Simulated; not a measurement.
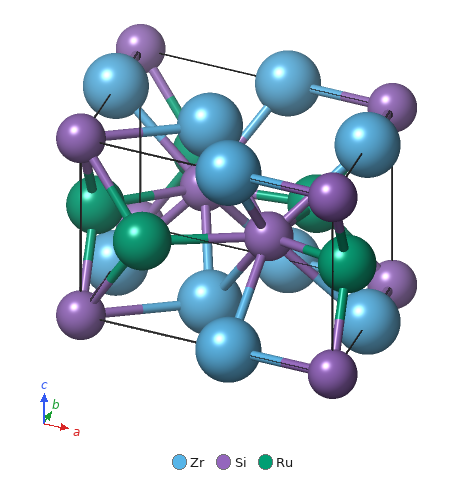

An orthographic ball-and-stick view of the structure, slightly off an axis. The outline marks the conventional unit cell.

Cell: a = 6.757 Å, b = 6.757 Å, c = 3.761 Å, α = 90.00°, β = 90.00°, γ = 120.00°.

Bonding distances used: Ru–Si up to 3.29 Å, Si–Zr up to 3.49 Å (cut-off distances).

The composition is ZrSiRu.

### Give the space group.

P-62m (No. 189), with Zr on 3f, Si on 1a, Si on 2d and Ru on 3g.

### What is Ru bonded to?

Four Si in a distorted tetrahedral arrangement at about 2.5 to 2.6 Å. Some metal-metal contacts may not be counted.

### How do the bonded atoms link up through the crystal?

The bonds build a three-dimensional framework.

The initial geometry was a structure based on an entry of the Crystallography Open Database. It was relaxed at fixed volume with DFT PBEsol, scalar-relativistic, plane waves, PAW.

At this level of theory the cell isn't at rest (stretched, at -11 GPa), so its distances can differ from those at equilibrium, the more so the softer the solid.

Timing: a run of the PBEsol fixed-volume relaxation behind this (9 atoms in its input) took 3 min of wall time on 2 threads of AMD EPYC 7571, with a peak memory of 0.65 GiB. The host was shared, and the program was a development build.
